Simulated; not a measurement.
Geometry relaxation, with input and output: PtSe2 (part 2 of 2)

PtSe2 (slab, 6 atoms in the cell); DFT PBE+D3(BJ), scalar-relativistic, plane waves, PAW, no spin polarisation; cutoff 420 eV, 12×12×1 k-mesh, Gaussian smearing of 0.02 eV. The structure derives from an entry of the Crystallography Open Database. The input holds or restrains some coordinates. It belongs to a series of runs on one base structure; here: bilayer, upper layer shifted by (0.333, 0.667).

Geometry of the input (Å; fractional positions):
```
3.7069  0.0000  0.0000
-1.8534  3.2102  0.0000
0.0000  0.0000  43.1977
Se 0.6667  0.3333  0.4005
Pt 0.0000  0.0000  0.4311
Se 0.3333  0.6667  0.4618
Se 0.0000  0.0000  0.5382
Pt 0.3333  0.6667  0.5689
Se 0.6667  0.3333  0.5995
```

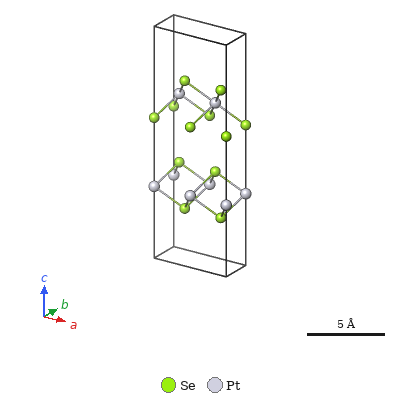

Figure 1. The geometry at step 1 of the log (ball-and-stick view of the 2 × 1 repeat of the cell, with the vacuum cut short, seen slightly off an axis).

### The program's output, continued
```
SCF iter   1: F=—  HF=-46926.831078 eV  |F-HF|=—  |Δ(HF+E_count)|=         —  Δρ=1.79e-2  dr2=3.60e-1  ethr=3.60e-4  ⟨swp⟩=2.0  Hψ=5061  notcnv=0  defer=112
preconditioner: auto → Resta (q_TF=auto, 2.077 Å⁻¹)  ε∞=2.3  [insulator: Δε(μ)=0.674 eV  Ē_g=9.499 eV  σ=0.020 eV  W_gap=1.00  n_scr=82 (ndim 8)  ℏωp=10.9 eV  f_vac=0.733  D(μ)=0.00/eV (n_scr^D=0)  ε∞_Penn≈2.3  vacuum switching on, ρ_ref=6.5e-3 e/Å³]
SCF iter   2: F=—  HF=-46926.819503 eV  |F-HF|=—  |Δ(HF+E_count)|=   1.16e-2  Δρ=8.98e-3  dr2=9.09e-2  ethr=3.60e-4  ⟨swp⟩=2.8  Hψ=1538  notcnv=0  defer=112
SCF iter   3: F=—  HF=-46926.848092 eV  |F-HF|=—  |Δ(HF+E_count)|=   2.86e-2  Δρ=3.98e-3  dr2=1.91e-1  ethr=9.09e-5  ⟨swp⟩=3.3  Hψ=1941  notcnv=0  defer=114
SCF iter   4: F=—  HF=-46926.825850 eV  |F-HF|=—  |Δ(HF+E_count)|=   2.22e-2  Δρ=1.09e-3  dr2=2.57e-2  ethr=9.09e-5  ⟨swp⟩=3.2  Hψ=1908  notcnv=0  defer=114
SCF iter   5: F=—  HF=-46926.823791 eV  |F-HF|=—  |Δ(HF+E_count)|=   2.06e-3  Δρ=4.05e-4  dr2=1.75e-3  ethr=2.57e-5  ⟨swp⟩=2.8  Hψ=1717  notcnv=0  defer=114
SCF iter   6: F=—  HF=-46926.823725 eV  |F-HF|=—  |Δ(HF+E_count)|=   6.60e-5  Δρ=1.68e-4  dr2=8.59e-5  ethr=1.75e-6  ⟨swp⟩=3.0  Hψ=1601  notcnv=0  defer=114
SCF iter   7: F=—  HF=-46926.823711 eV  |F-HF|=—  |Δ(HF+E_count)|=   1.41e-5  Δρ=4.53e-5  dr2=5.52e-5  ethr=8.59e-8  ⟨swp⟩=3.2  Hψ=1863  notcnv=0  defer=114
SCF iter   8: F=—  HF=-46926.823715 eV  |F-HF|=—  |Δ(HF+E_count)|=   4.33e-6  Δρ=3.41e-5  dr2=8.63e-5  ethr=5.52e-8  ⟨swp⟩=3.0  Hψ=1534  notcnv=0  defer=114
SCF iter   9: F=—  HF=-46926.823711 eV  |F-HF|=—  |Δ(HF+E_count)|=   4.67e-6  Δρ=1.25e-5  dr2=2.73e-6  ethr=5.52e-8  ⟨swp⟩=2.7  Hψ=1410  notcnv=0  defer=114
SCF iter  10: F=—  HF=-46926.823711 eV  |F-HF|=—  |Δ(HF+E_count)|=   1.45e-7  Δρ=5.35e-6  dr2=1.46e-6  ethr=2.73e-9  ⟨swp⟩=3.4  Hψ=1826  notcnv=0  defer=114
SCF iter  11: F=-46926.823710 eV  HF=-46926.823711 eV  |F-HF|=1.93e-7  |Δ(HF+E_count)|=   2.87e-9  Δρ=2.32e-6  dr2=2.36e-7  ethr=3.44e-10  ⟨swp⟩=25.8  Hψ=12120  notcnv=0
SCF 2 converged in 11 iterations: F = -46926.823710 eV  dr2 = 2.36e-7
  greatest PAW one-centre occupation: 1.000 electrons in one spin orbital (limit 2), on the Pt atom at site 4 (counted from 0), in its partial waves of l = 0
relax step   2: F+E_penalty+E_count = -46926.82371047 eV  Δ(F+E_penalty+E_count) = -2.919e-2 eV  max|allowed force component| = 8.841e-2 eV/Å  Δτ_max = 0.1913 Å  (11 SCF iters, dr2 threshold 3.44e-7 eV, accepted)
SCF iter   1: F=—  HF=-46926.824813 eV  |F-HF|=—  |Δ(HF+E_count)|=         —  Δρ=5.72e-4  dr2=4.64e-4  ethr=6.42e-6  ⟨swp⟩=2.5  Hψ=1964  notcnv=0  defer=114
preconditioner: auto → Resta (q_TF=auto, 2.077 Å⁻¹)  ε∞=2.3  [insulator: Δε(μ)=0.665 eV  Ē_g=9.533 eV  σ=0.020 eV  W_gap=1.00  n_scr=82 (ndim 8)  ℏωp=10.9 eV  f_vac=0.732  D(μ)=0.00/eV (n_scr^D=0)  ε∞_Penn≈2.3  vacuum switching on, ρ_ref=6.6e-3 e/Å³]
SCF iter   2: F=—  HF=-46926.824712 eV  |F-HF|=—  |Δ(HF+E_count)|=   1.01e-4  Δρ=2.95e-4  dr2=1.33e-4  ethr=4.64e-7  ⟨swp⟩=3.1  Hψ=1960  notcnv=0  defer=114
SCF iter   3: F=—  HF=-46926.824726 eV  |F-HF|=—  |Δ(HF+E_count)|=   1.32e-5  Δρ=1.38e-4  dr2=1.41e-4  ethr=1.33e-7  ⟨swp⟩=3.0  Hψ=1833  notcnv=0  defer=114
SCF iter   4: F=—  HF=-46926.824716 eV  |F-HF|=—  |Δ(HF+E_count)|=   1.01e-5  Δρ=4.41e-5  dr2=7.58e-5  ethr=1.33e-7  ⟨swp⟩=3.0  Hψ=1638  notcnv=0  defer=114
SCF iter   5: F=—  HF=-46926.824710 eV  |F-HF|=—  |Δ(HF+E_count)|=   5.29e-6  Δρ=1.70e-5  dr2=4.22e-6  ethr=7.58e-8  ⟨swp⟩=2.8  Hψ=1485  notcnv=0  defer=114
SCF iter   6: F=—  HF=-46926.824710 eV  |F-HF|=—  |Δ(HF+E_count)|=   4.11e-8  Δρ=1.01e-5  dr2=4.36e-6  ethr=4.22e-9  ⟨swp⟩=3.3  Hψ=1750  notcnv=0  defer=114
SCF iter   7: F=-46926.824710 eV  HF=-46926.824710 eV  |F-HF|=4.13e-9  |Δ(HF+E_count)|=   2.16e-7  Δρ=4.43e-6  dr2=1.42e-7  ethr=4.89e-10  ⟨swp⟩=24.0  Hψ=12203  notcnv=0
SCF 3 converged in 7 iterations: F = -46926.824710 eV  dr2 = 1.42e-7
relax step   3: F+E_penalty+E_count = -46926.82471000 eV  Δ(F+E_penalty+E_count) = -9.995e-4 eV  max|allowed force component| = 1.757e-2 eV/Å  Δτ_max = 0.0120 Å  (7 SCF iters, dr2 threshold 4.89e-7 eV, accepted)
SCF iter   1: F=—  HF=-46926.824785 eV  |F-HF|=—  |Δ(HF+E_count)|=         —  Δρ=1.96e-4  dr2=4.48e-5  ethr=3.80e-7  ⟨swp⟩=2.9  Hψ=2083  notcnv=0  defer=114
preconditioner: auto → Resta (q_TF=auto, 2.077 Å⁻¹)  ε∞=2.3  [insulator: Δε(μ)=0.663 eV  Ē_g=9.530 eV  σ=0.020 eV  W_gap=1.00  n_scr=82 (ndim 8)  ℏωp=10.9 eV  f_vac=0.732  D(μ)=0.00/eV (n_scr^D=0)  ε∞_Penn≈2.3  vacuum switching on, ρ_ref=6.6e-3 e/Å³]
SCF iter   2: F=—  HF=-46926.824749 eV  |F-HF|=—  |Δ(HF+E_count)|=   3.57e-5  Δρ=9.90e-5  dr2=1.06e-5  ethr=4.48e-8  ⟨swp⟩=2.5  Hψ=1729  notcnv=0  defer=114
SCF iter   3: F=—  HF=-46926.824753 eV  |F-HF|=—  |Δ(HF+E_count)|=   3.37e-6  Δρ=3.64e-5  dr2=4.00e-5  ethr=1.06e-8  ⟨swp⟩=3.0  Hψ=2203  notcnv=0  defer=114  recentre
SCF iter   4: F=—  HF=-46926.824750 eV  |F-HF|=—  |Δ(HF+E_count)|=   2.86e-6  Δρ=1.35e-5  dr2=6.06e-6  ethr=1.06e-8  ⟨swp⟩=2.8  Hψ=1446  notcnv=0  defer=114
SCF iter   5: F=—  HF=-46926.824750 eV  |F-HF|=—  |Δ(HF+E_count)|=   3.43e-7  Δρ=5.68e-6  dr2=2.90e-7  ethr=6.06e-9  ⟨swp⟩=2.5  Hψ=1400  notcnv=0  defer=114
SCF iter   6: F=—  HF=-46926.824750 eV  |F-HF|=—  |Δ(HF+E_count)|=   1.41e-8  Δρ=3.03e-6  dr2=2.57e-7  ethr=1.00e-10  ⟨swp⟩=22.2  Hψ=10747  notcnv=0
iter 7 did not close the SCF: its close was put off until two iterations running show no level that it waits for move by more than its bar (scf_convergence_deferred on its scf_iter line)
SCF iter   7: F=-46926.824750 eV  HF=-46926.824750 eV  |F-HF|=5.92e-9  |Δ(HF+E_count)|=   1.56e-8  Δρ=1.62e-6  dr2=7.07e-9  ethr=1.00e-10  ⟨swp⟩=11.7  Hψ=9034  notcnv=0
SCF iter   8: F=-46926.824750 eV  HF=-46926.824750 eV  |F-HF|=1.83e-9  |Δ(HF+E_count)|=   5.17e-9  Δρ=4.35e-7  dr2=1.18e-9  ethr=7.07e-12  ⟨swp⟩=10.2  Hψ=7973  notcnv=0
SCF 4 converged in 8 iterations: F = -46926.824750 eV  dr2 = 1.18e-9
relax step   4: F+E_penalty+E_count = -46926.82474951 eV  Δ(F+E_penalty+E_count) = -3.951e-5 eV  max|allowed force component| = 2.453e-3 eV/Å  Δτ_max = 0.0033 Å  (8 SCF iters, accepted)
NSCF: frozen V_eff on 25 k-points
WARN: The output density's exchange-correlation potential varies sharply where the density is thin. Do not read a vacuum level from v_tot or v_xc, or from such a field of the output density. On a cell that repeats whose density bears no net charge and no dipole along the vacuum's axis use v_es (v_loc + v_h of the components); under efield.dipole_correction with no amplitude use v_es + v_field, which holds any external_charges[].barrier, or the levels of the report's work_function block, which leave it out; under a non-zero efield.amplitude the vacuum is tilted and has no level; on a cell that repeats and bears such a dipole with no correction it is tilted too, and efield.dipole_correction with no amplitude gives each side of its ramp a level where efield: is served; in a cell that repeats whose density bears a net charge (total_charge, or a fill off its count) it is curved and has none; of a slab under crystal.periodic whose density bears no net charge use v_es, which has a level on each side, short of where the two are joined; of another it falls or rises all the way out and has none; of a slab beside external_charges read slab_vacuum_level instead, which it has where they leave it neutral. The grid or the basis barely resolves most such structure, and the values can differ between equally converged runs; as a rule a tighter scf.convergence.dr2_threshold does not remove it. Where the density itself ripples (under the LDA too) a higher basis.ecutwfc lessens it. The files hold the spikes' plane waves up to the density's cutoff. Files: v_tot_of_output_density and the like, and their columns of v_z.tsv (output.write_potential); v_xc_of_output_density and the like, and their columns of v_comp_z.tsv (output.write_potential_components). Measured: with its Gaussian average of σ = 0.25 Å subtracted twice, the exchange-correlation potential is over 0.1 eV at 1 of the grid points where the equally averaged density (valence and model cores) is under 1e-3 e/Å³, and 0.181 eV at the most among them, at an averaged density of 5.7e-9 e/Å³. See output.write_potential in the manual, Limitations
SCF converged after 8 iterations
Free energy (F): -46926.824750 eV
Harris-Foulkes:  -46926.824750 eV  (|F-HF|=1.83e-9)
Internal energy: -46926.824750 eV  (E = F + TS)
E sigma→0 (E₀):  -46926.824750 eV
Fermi energy:    -4.803688 eV
--- Per-component energies (eV) ---
  E_band       = -3696.113924
  E_kinetic    = 1747.552825
  E_local      = -571917.994297  (includes V_loc(G=0)·N_el)
  E_nonlocal   = -1981.762573
  E_hartree    = 284580.062954
  E_xc         = -940.152563
  E_vxc        = -998.070072  (∫ρ·V_xc dr)
  E_paw        = -26555.410737  (= ΣΔE_a)
  E_vpaw       = 294.042514  (= ΣTr[D̂ρ^β])
  E_aug_tail   = -0.001956  (compensation charges beyond the density's cutoff)
  E_ewald      = 268143.061093
  E_disp       = -2.179496  (pairwise vdW)
  E_smearing   = -0.000000  (= −TS)
  E_closure    = -0.000000  (closes the sum)
  Σ components = -46926.824750   (vs F -46926.824750, Δ=0.00e0)
--- Forces (eV/Å), atoms counted from 1 ---
  atom   1  Se     0.00000000     0.00000000    -0.00115679
  atom   2  Pt     0.00000000    -0.00000000     0.00245325
  atom   3  Se     0.00000000    -0.00000000    -0.00050299
  atom   4  Se     0.00000000     0.00000000     0.00050443
  atom   5  Pt    -0.00000000     0.00000000    -0.00243475
  atom   6  Se    -0.00000000    -0.00000000     0.00114081
  max |Σ_I F_I| component: 3.96e-6 eV/Å
--- 2D stress c σ (N/m, compression-positive) ---
        0.052944      -0.000000       0.000000
        0.000000       0.052944       0.000000
        0.000000       0.000000       0.000000
  P = ½ c Tr σ = 0.0529 N/m
--- Band table (eV; the first three rows and the last of 19) ---
  k-point 0: bands = ["-104.1211", "-104.1211", "-58.3453", "-58.3453", "-58.3453", "-58.3453", "-58.2962", "-58.2962", "-53.0739", "-53.0739", "-53.0739", "-53.0739", "-53.0481", "-53.0481", "-53.0476", "-53.0476", "-53.0376", "-53.0375", "-53.0246", "-53.0246", "-53.0246", "-53.0246", "-52.9927", "-52.9927", "-52.9927", "-52.9927", "-52.9804", "-52.9804", "-19.8197", "-19.6627", "-18.1064", "-17.8316", "-11.1745", "-10.7728", "-10.7728", "-10.7556", "-10.7556", "-10.5588", "-8.5420", "-8.5420", "-8.5399", "-8.5399", "-7.2246", "-6.9200", "-6.6985", "-5.7601", "-5.7601", "-5.6212", "-5.6212", "-5.5077", "-2.7865", "-2.7865", "-2.6591", "-2.6591", "-1.0313 (-1.0313°)", "-0.7199 (-0.7201°)", "-0.3083 (-0.3088°)", "-0.0747 (-0.0792°)", "0.1131", "0.3292"]
  k-point 1: bands = ["-104.1211", "-104.1211", "-58.3460", "-58.3460", "-58.3455", "-58.3455", "-58.2961", "-58.2961", "-53.0739", "-53.0739", "-53.0739", "-53.0738", "-53.0481", "-53.0480", "-53.0477", "-53.0476", "-53.0376", "-53.0375", "-53.0246", "-53.0246", "-53.0246", "-53.0245", "-52.9927", "-52.9927", "-52.9927", "-52.9926", "-52.9804", "-52.9804", "-19.7441", "-19.5877", "-18.1034", "-17.8408", "-11.1165", "-10.7879", "-10.7703", "-10.7288", "-10.7097", "-10.4714", "-8.6538", "-8.6406", "-8.6018", "-8.5913", "-7.2953", "-7.2100", "-6.6780", "-5.9248", "-5.7600", "-5.7321", "-5.6121", "-5.2188", "-3.2947", "-3.1274", "-2.9169", "-2.7552", "-0.7531 (-0.7532°)", "-0.5525 (-0.5529°)", "0.1611", "0.2207", "0.4541", "0.4717"]
  k-point 2: bands = ["-104.1211", "-104.1211", "-58.3480", "-58.3480", "-58.3461", "-58.3461", "-58.2960", "-58.2960", "-53.0739", "-53.0739", "-53.0738", "-53.0737", "-53.0481", "-53.0480", "-53.0477", "-53.0476", "-53.0375", "-53.0374", "-53.0246", "-53.0246", "-53.0245", "-53.0244", "-52.9928", "-52.9927", "-52.9926", "-52.9926", "-52.9803", "-52.9803", "-19.5265", "-19.3725", "-18.0962", "-17.8673", "-11.0274", "-10.7763", "-10.6991", "-10.6131", "-10.5884", "-10.2687", "-9.0569", "-9.0209", "-8.7198", "-8.6994", "-7.7223", "-7.6186", "-6.4713", "-5.9717", "-5.8661", "-5.8374", "-5.6737", "-5.2351", "-4.0871", "-3.7926", "-3.1472", "-2.9357", "-0.2370 (-0.2374°)", "-0.1711 (-0.1718°)", "0.4538", "0.7239", "0.7396", "0.8446"]
  k-point 18: bands = ["-104.1209", "-104.1209", "-58.3530", "-58.3530", "-58.3530", "-58.3530", "-58.2953", "-58.2953", "-53.0739", "-53.0738", "-53.0735", "-53.0735", "-53.0482", "-53.0482", "-53.0478", "-53.0472", "-53.0372", "-53.0372", "-53.0246", "-53.0246", "-53.0242", "-53.0242", "-52.9930", "-52.9930", "-52.9924", "-52.9924", "-52.9801", "-52.9800", "-18.1066", "-18.1066", "-18.0322", "-18.0322", "-10.9963", "-10.9963", "-10.7253", "-10.5657", "-10.5657", "-10.5003", "-9.2402", "-9.2402", "-9.1475", "-9.1398", "-8.1981", "-8.1981", "-7.9802", "-7.9802", "-6.7146", "-6.6124", "-6.6124", "-6.6110", "-4.2735", "-3.9139", "-3.9138", "-3.5471", "0.4800", "0.4800", "1.9534", "2.4920", "2.4920", "3.2652"]
  ° read free of the cell's end (the report's vacuum.weakly_bound_levels)
--- Relaxed structure (4 steps of the walk, 4 accepted, 0 SCFs on fresh bases) ---
  F+E_penalty+E_count = -46926.82474951 eV   max|allowed force component| = 2.453e-3 eV/Å
  cell:  # Å, volume = 514.0498 Å³
    - [3.7068661496102724, 0.0, 0.0]
    - [-1.8534330748051362, 3.210240253991104, 0.0]
    - [0.0, 0.0, 43.197713335]
  atoms:
    - { symbol: Se, position: [0.6666666666666666, 0.3333333333333333, 0.40483407920336845] }
    - { symbol: Pt, position: [7.727189811549932e-18, 2.207768517585694e-18, 0.43557067584241776] }
    - { symbol: Se, position: [0.3333333333333333, 0.6666666666666666, 0.4661267869217614] }
    - { symbol: Se, position: [0.0, 0.0, 0.5338732027930215] }
    - { symbol: Pt, position: [0.3333333333333333, 0.6666666666666666, 0.5644293080259071] }
    - { symbol: Se, position: [0.6666666666666666, 0.3333333333333333, 0.5951659472135236] }
```

### Trajectory as extended XYZ (Å, eV, eV/Å), 4 frames, from step=1 to step=4
```
6
Lattice="3.7069 0.0000 0.0000 -1.8534 3.2102 0.0000 0.0000 0.0000 43.1977" Properties=species:S:1:pos:R:3:forces:R:3 step=1 energy=-46926.79452
Se    1.8534    1.0701   17.2994    0.0000   0.0000  -0.0061
Pt    0.0000    0.0000   18.6241    0.0000   0.0000   0.0742
Se    0.0000    2.1402   19.9489    0.0000   0.0000   0.0620
Se    0.0000    0.0000   23.2489    0.0000   0.0000  -0.0620
Pt    0.0000    2.1402   24.5736    0.0000   0.0000  -0.0742
Se    1.8534    1.0701   25.8983    0.0000   0.0000   0.0061
6
Lattice="3.7069 0.0000 0.0000 -1.8534 3.2102 0.0000 0.0000 0.0000 43.1977" Properties=species:S:1:pos:R:3:forces:R:3 step=2 energy=-46926.82371
Se    1.8534    1.0701   17.4792    0.0000   0.0000   0.0648
Pt    0.0000    0.0000   18.8123    0.0000   0.0000   0.0218
Se    0.0000    2.1402   20.1401    0.0000   0.0000  -0.0884
Se    0.0000    0.0000   23.0576    0.0000   0.0000   0.0884
Pt    0.0000    2.1402   24.3854    0.0000   0.0000  -0.0218
Se    1.8534    1.0701   25.7185    0.0000   0.0000  -0.0649
6
Lattice="3.7069 0.0000 0.0000 -1.8534 3.2102 0.0000 0.0000 0.0000 43.1977" Properties=species:S:1:pos:R:3:forces:R:3 step=3 energy=-46926.82471
Se    1.8534    1.0701   17.4912    0.0000   0.0000  -0.0175
Pt    0.0000    0.0000   18.8175    0.0000   0.0000   0.0047
Se    0.0000    2.1402   20.1364    0.0000   0.0000   0.0119
Se    0.0000    0.0000   23.0613    0.0000   0.0000  -0.0119
Pt    0.0000    2.1402   24.3802    0.0000   0.0000  -0.0048
Se    1.8534    1.0701   25.7065    0.0000   0.0000   0.0176
6
Lattice="3.7069 0.0000 0.0000 -1.8534 3.2102 0.0000 0.0000 0.0000 43.1977" Properties=species:S:1:pos:R:3:forces:R:3 step=4 energy=-46926.82475
Se    1.8534    1.0701   17.4879    0.0000   0.0000  -0.0012
Pt    0.0000    0.0000   18.8157    0.0000   0.0000   0.0025
Se    0.0000    2.1402   20.1356    0.0000   0.0000  -0.0005
Se    0.0000    0.0000   23.0621    0.0000   0.0000   0.0005
Pt    0.0000    2.1402   24.3821    0.0000   0.0000  -0.0024
Se    1.8534    1.0701   25.7098    0.0000   0.0000   0.0011
```

### Results in brief

- outcome: converged under the restraints of the input
- electrons treated: 100
- free energy: −46926.8247 eV
- vacuum level above the Fermi level, top face: 4.80 eV
- vacuum level above the Fermi level, bottom face: 4.80 eV
- Fermi energy: −4.804 eV
- gap on the k-point mesh: 0.66 eV
- gap on the band path: 0.66 eV
- final volume: 514.05 Å³
- vacuum level above the Fermi level (upper face): 4.80 eV
- largest force (length of the vector) at the end, held atoms and coordinates included: 0.002 eV/Å
- hardware: 2 threads of Arm Neoverse N1, 24 GiB of memory available, shared host
- wall time: 5.8 min (CPU time 12 min)
- peak memory: 1.1 GiB

Notes on the run: the SCF threshold is looser than advised for the printed stress; the exchange-correlation potential is rough where the density is thin. Spin–orbit coupling is left out, which matters for Pt.
